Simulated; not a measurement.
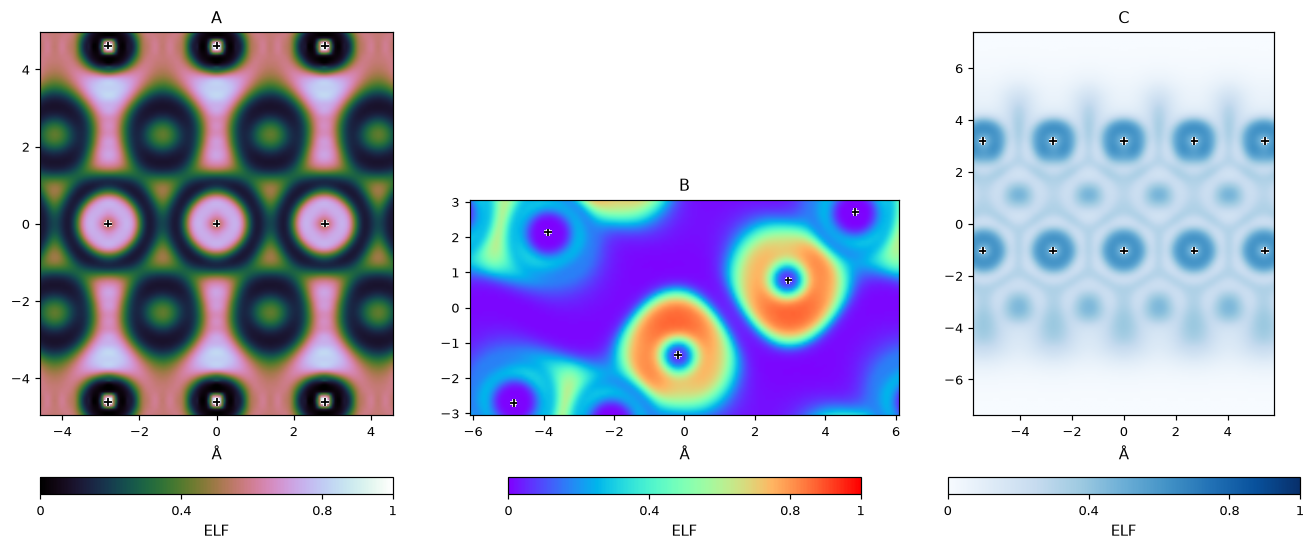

The electron localisation function of 3 systems, each on a plane through atoms (crosses mark nuclei in the plane).

Method: DFT PBE, scalar-relativistic, plane waves, PAW.

System 1: Ti3Al, the (100) plane of the conventional cell. Space group P-6m2; a point of a scan over the structure, not its minimum; a structure from a database of computed crystals, not necessarily the ambient phase; changed on purpose from its base cell (mode 4 frozen in at +0.000 Å, equal normal strain along x and y -0.0400); computed pressure about 10 GPa in this cell; computed without spin polarisation; PAW files of the earlier set (soft_1).

```
Ti Al
1.0
     2.81255    0.00000    0.00000
    -1.40627    2.43574    0.00000
     0.00000    0.00000    9.23153
Ti Al
3 1
Direct
  0.66667 0.33333 0.00000
  0.33333 0.66667 0.75046
  0.33333 0.66667 0.24954
  0.66667 0.33333 0.50000
```

System 2: InSe, the (010) plane of the conventional cell. Space group C2/m; PAW files of the earlier set (soft_1).

```cif
data_structure
_symmetry_space_group_name_H-M 'P 1'
_symmetry_Int_Tables_number 1
_cell_length_a 11.4867
_cell_length_b 4.1248
_cell_length_c 5.7078
_cell_angle_alpha 90.000
_cell_angle_beta 108.236
_cell_angle_gamma 90.000
_cell_volume 256.85
loop_
_atom_site_label
_atom_site_type_symbol
_atom_site_fract_x
_atom_site_fract_y
_atom_site_fract_z
_atom_site_occupancy
In1 In 0.38790 0.50000 0.05330 1
In2 In 0.88790 0.00000 0.05330 1
In3 In 0.11210 0.00000 0.94670 1
In4 In 0.61210 0.50000 0.94670 1
Se1 Se 0.16633 0.50000 0.69521 1
Se2 Se 0.66633 0.00000 0.69521 1
Se3 Se 0.33367 0.00000 0.30479 1
Se4 Se 0.83367 0.50000 0.30479 1
```

System 3: Ru (slab), the (100) plane of the calculation cell, a cut from vacuum to vacuum. Not relaxed (largest force component 0.6 eV/Å); computed without spin polarisation; PAW files of the earlier set (soft_1).

> Which map belongs to which system?

Panel A is system 1, Ti3Al: the plane holds Ti and Al. Ti–Ti (2.81 Å): the ELF is about 0.20 at the midpoint: no shared electron pair shows on this line. Panel B is system 2, InSe: the plane holds In and Se. In–Se (2.72 Å): the ELF is about 0.50 at the midpoint. Panel C is system 3, Ru: the plane holds Ru. Ru–Ru (2.72 Å): the ELF is about 0.30 at the midpoint: no localised pair shows between them.

Wall time of the runs: PBE cell relaxation (4 atoms), 15 s on 4 threads of Arm Neoverse V2; PBE single point (2 runs, 4 to 16 atoms), 26 s each on 2 to 8 threads of Arm Neoverse N1. Launch command of the longest: `dft run input.yaml --threads 8 --pin off --max-ram 22528MiB --backend cpu --events-out ev --progress --plain --runs-dir out`. Each time covers all that its run computed. The hosts were shared with other jobs. The program was a development build.
